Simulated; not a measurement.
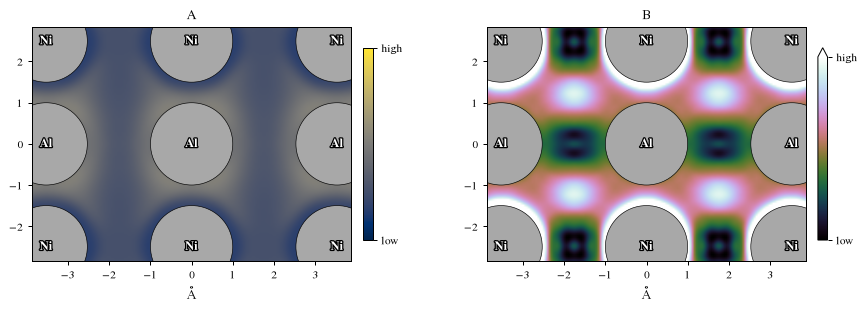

AlNi$_{3}$: 2 fields on the (110) plane of the conventional cell, with unlabelled colour scales. Grey discs cover the atomic cores.

Space group Pm-3m; a cell that goes back to a database of computed crystals (as listed there, or changed since), not necessarily the ambient phase; computed pressure about 7 GPa in this cell; spin-polarised.

Method: DFT, PBE, PAW with the program's default frozen-core files, scalar-relativistic.

> Which field does each panel show? The fields are: electron localisation function and valence pseudo-density.

Panel A: electron localisation function. Panel B: valence pseudo-density. From the grid: Al–Ni (2.49 Å): ρ at the midpoint is about 0.3 e/Å³; the ELF is about 0.35 at the midpoint.

The run behind this (4 atoms in its input) took 5.8 s on 2 threads of Arm Neoverse V1, with a peak memory of 0.34 GiB. The host was shared, and the program was a development build.
